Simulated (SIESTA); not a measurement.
# P2W (C2/m) in SIESTA: notebook, part 2 of 2

SIESTA 5.4.2.

## Step 3: Single point, LDA, 13.72 Å³/atom

File P2W.fdf:

```
SystemName                      P2W
SystemLabel                     P2W
NumberOfSpecies                 2
NumberOfAtoms                   6
%block ChemicalSpeciesLabel
  1  74 W
  2  15 P
%endblock ChemicalSpeciesLabel

LatticeConstant                 1.0 Ang
%block LatticeVectors
     4.1632409620    -1.5516643962     0.0000000000
     4.1632409620     1.5516643962     0.0000000000
    -3.5865982969     0.0000000000     6.3737673084
%endblock LatticeVectors
AtomicCoordinatesFormat         Fractional
%block AtomicCoordinatesAndAtomicSpecies
     0.1582000000     0.1582000000     0.7065000000  1  W
     0.8418000000     0.8418000000     0.2935000000  1  W
     0.4012000000     0.4012000000     0.6032000000  2  P
     0.5988000000     0.5988000000     0.3968000000  2  P
     0.8620000000     0.8620000000     0.9759000000  2  P
     0.1380000000     0.1380000000     0.0241000000  2  P
%endblock AtomicCoordinatesAndAtomicSpecies

%block kgrid.MonkhorstPack
    7   0   0  0.0
    0   7   0  0.0
    0   0   3  0.0
%endblock kgrid.MonkhorstPack
XC.Functional                   LDA
XC.Authors                      PW92
PAO.BasisSize                   DZP
PAO.EnergyShift                 0.003 Ry
Mesh.Cutoff                     800 Ry
OccupationFunction              FD
ElectronicTemperature           0.05 eV
MaxSCFIterations                120
SCF.MustConverge                false
SCF.Mixer.Method                Pulay
SCF.Mixer.Weight                0.25
SCF.Mixer.History               8
SCF.DM.Tolerance                5.0e-05
SCF.H.Tolerance                 1.0e-03 eV
WriteForces                     true
Charge.Mulliken                 end
%block PAO.Basis
  W 5
  n=5 0 2
    3.045 0.000
  n=6 0 2
    7.565 0.000
  n=5 1 2
    3.655 0.000
  n=6 1 1
    7.565
  n=5 2 2
    6.615 0.000
%endblock PAO.Basis
```

Potentials or basis: PseudoDojo 0.4 standard (LDA files), DZP (energy shift 0.003 Ry; two zetas on semicore shells).

Run with:

```console
> siesta P2W.fdf > P2W.out 2>&1
```

It took 3 min on 1 thread of Arm Neoverse V2, shared host; peak memory 0.73 GiB.

The run converged. Its results:

| Item | Value |
| --- | --- |
| Free energy | -4890.2829 eV |
| Pressure | 11.1 GPa |
| Largest force | 0.538 eV/Å |
| Band gap on the k mesh | none (metal or under the smearing width) |

Caveat: short orbitals over semicore shells can move pressures by several GPa; the basis of atomic orbitals isn't converged, which shifts pressures, moduli and gaps.

## Step 4: Single point, LDA, 14.02 Å³/atom

P2W.fdf, as its differences from that of step 3:

```diff
@@ -11,5 +11,5 @@
 %block LatticeVectors
-     4.1632409620    -1.5516643962     0.0000000000
-     4.1632409620     1.5516643962     0.0000000000
-    -3.5865982969     0.0000000000     6.3737673084
+     4.1925605264    -1.5625919703     0.0000000000
+     4.1925605264     1.5625919703     0.0000000000
+    -3.6118568636     0.0000000000     6.4186544726
 %endblock LatticeVectors
```

Run with:

```console
> siesta < P2W.fdf > P2W.out 2>&1
```

It took 2.8 min on 1 thread of Arm Neoverse V2, shared host; peak memory 0.72 GiB.

Results (log left out):

| Item | Value |
| --- | --- |
| Free energy | -4890.3741 eV |
| Pressure | 5.7 GPa |
| Largest force | 0.399 eV/Å |
| Band gap on the k mesh | none (metal or under the smearing width) |

Caveat: short orbitals over semicore shells can move pressures by several GPa; the basis of atomic orbitals isn't converged, which shifts pressures, moduli and gaps.

## Step 5: Single point, LDA, 14.31 Å³/atom

P2W.fdf, as its differences from that of step 4:

```diff
@@ -11,5 +11,5 @@
 %block LatticeVectors
-     4.1925605264    -1.5625919703     0.0000000000
-     4.1925605264     1.5625919703     0.0000000000
-    -3.6118568636     0.0000000000     6.4186544726
+     4.2214756506    -1.5733688072     0.0000000000
+     4.2214756506     1.5733688072     0.0000000000
+    -3.6367670084     0.0000000000     6.4629224541
 %endblock LatticeVectors
```

Run with:

```console
> siesta P2W.fdf > P2W.out 2>&1
```

It took 2.8 min on 1 thread of Arm Neoverse V2, shared host; peak memory 0.71 GiB.

It converged, with:

| Property | Result |
| --- | --- |
| Free energy | -4890.4091 eV |
| Pressure | 0.8 GPa |
| Largest force | 0.274 eV/Å |
| Band gap on the k mesh | none (metal or under the smearing width) |

Caveat: short orbitals over semicore shells can move pressures by several GPa; the basis of atomic orbitals isn't converged, which shifts pressures, moduli and gaps.

## Step 6: Single point, LDA, 14.60 Å³/atom

P2W.fdf, as its differences from that of step 5:

```diff
@@ -11,5 +11,5 @@
 %block LatticeVectors
-     4.2214756506    -1.5733688072     0.0000000000
-     4.2214756506     1.5733688072     0.0000000000
-    -3.6367670084     0.0000000000     6.4629224541
+     4.2500000000    -1.5840000000     0.0000000000
+     4.2500000000     1.5840000000     0.0000000000
+    -3.6613405039     0.0000000000     6.5065921737
 %endblock LatticeVectors
```

Potentials or basis: PseudoDojo 0.4 standard (LDA files), DZP (energy shift 0.003 Ry; two zetas on semicore shells).

Run with:

```console
> siesta P2W.fdf > P2W.out 2>&1
```

It took 2.7 min on 1 thread of Arm Neoverse V2, shared host; peak memory 0.7 GiB.

The run converged. Its results:

* Free energy: -4890.3939 eV
* Pressure: -3.5 GPa
* Largest force: 0.210 eV/Å
* Band gap on the k mesh: none (metal or under the smearing width)

Caveat: short orbitals over semicore shells can move pressures by several GPa; the basis of atomic orbitals isn't converged, which shifts pressures, moduli and gaps.

## Step 7: Single point, LDA, 14.89 Å³/atom

P2W.fdf, as its differences from that of step 6:

```diff
@@ -11,5 +11,5 @@
 %block LatticeVectors
-     4.2500000000    -1.5840000000     0.0000000000
-     4.2500000000     1.5840000000     0.0000000000
-    -3.6613405039     0.0000000000     6.5065921737
+     4.2781465156    -1.5944903719     0.0000000000
+     4.2781465156     1.5944903719     0.0000000000
+    -3.6855884987     0.0000000000     6.5496834439
 %endblock LatticeVectors
```

Run with:

```console
> siesta < P2W.fdf > P2W.out 2>&1
```

Run time: 2.6 min. Hardware: 1 thread of Arm Neoverse V2, shared host; peak memory 0.69 GiB.

It converged, with:

* Free energy: -4890.3335 eV
* Pressure: -7.4 GPa
* Largest force: 0.219 eV/Å
* Band gap on the k mesh: none (metal or under the smearing width)

Caveat: short orbitals over semicore shells can move pressures by several GPa; the basis of atomic orbitals isn't converged, which shifts pressures, moduli and gaps.

## Step 8: Single point, LDA, 15.18 Å³/atom

P2W.fdf, as its differences from that of step 7:

```diff
@@ -11,5 +11,5 @@
 %block LatticeVectors
-     4.2781465156    -1.5944903719     0.0000000000
-     4.2781465156     1.5944903719     0.0000000000
-    -3.6855884987     0.0000000000     6.5496834439
+     4.3059274662    -1.6048444957     0.0000000000
+     4.3059274662     1.6048444957     0.0000000000
+    -3.7095215621     0.0000000000     6.5922150476
 %endblock LatticeVectors
```

Run with:

```console
> siesta < P2W.fdf > P2W.out 2>&1
```

Run time: 2.4 min. Hardware: 1 thread of Arm Neoverse V2, shared host; peak memory 0.66 GiB.

The run converged. Its results:

| Item | Value |
| --- | --- |
| Free energy | -4890.2329 eV |
| Pressure | -10.9 GPa |
| Largest force | 0.252 eV/Å |
| Band gap on the k mesh | none (metal or under the smearing width) |

Caveat: short orbitals over semicore shells can move pressures by several GPa; the basis of atomic orbitals isn't converged, which shifts pressures, moduli and gaps.

## Step 9: Single point, LDA, 15.48 Å³/atom

P2W.fdf, as its differences from that of step 8:

```diff
@@ -11,5 +11,5 @@
 %block LatticeVectors
-     4.3059274662    -1.6048444957     0.0000000000
-     4.3059274662     1.6048444957     0.0000000000
-    -3.7095215621     0.0000000000     6.5922150476
+     4.3333544953    -1.6150667107     0.0000000000
+     4.3333544953     1.6150667107     0.0000000000
+    -3.7331497250     0.0000000000     6.6342048106
 %endblock LatticeVectors
```

Potentials or basis: PseudoDojo 0.4 standard (LDA files), DZP (energy shift 0.003 Ry; two zetas on semicore shells).

Run with:

```console
> siesta < P2W.fdf > P2W.out 2>&1
```

Wall time 3 min (1 thread of Arm Neoverse V2, shared host); peak memory 0.8 GiB.

The run converged. Its results:

```
Free energy            : -4890.0961 eV
Pressure               : -14.0 GPa
Largest force          : 0.295 eV/Å
Band gap on the k mesh : none (metal or under the smearing width)
```

Caveat: short orbitals over semicore shells can move pressures by several GPa; the basis of atomic orbitals isn't converged, which shifts pressures, moduli and gaps.

## Step 10: Equation of state, LDA

Potentials or basis: PseudoDojo 0.4 standard (LDA files), DZP (energy shift 0.003 Ry; two zetas on semicore shells).

No new run: the results of the series are fitted here.

Results:

- Equilibrium volume: 14.36 Å³/atom
- Bulk modulus at fixed shape and positions: 221 GPa
- Pressure derivative of the bulk modulus: 4.4

Energy against volume, from the lowest point:
```tsv
volume (Å³/atom)	energy (meV/atom)
13.725	21.02
14.017	5.83
14.309	0.00
14.601	2.54
14.893	12.59
15.185	29.36
15.477	52.16
```

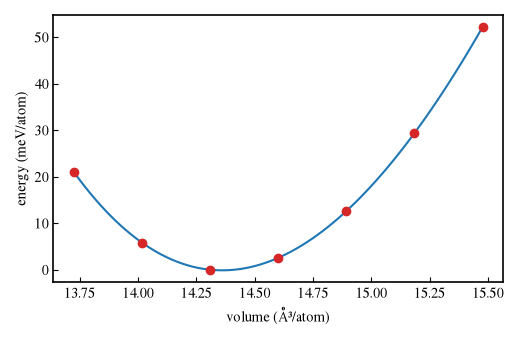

The points and the Birch-Murnaghan fit.

Caveat: short orbitals over semicore shells can move pressures by several GPa; the cell was scaled at fixed shape and fractional positions, which overstates the stiffness of a crystal with free parameters, most of all of layers and chains; the basis of atomic orbitals isn't converged, which shifts pressures, moduli and gaps.
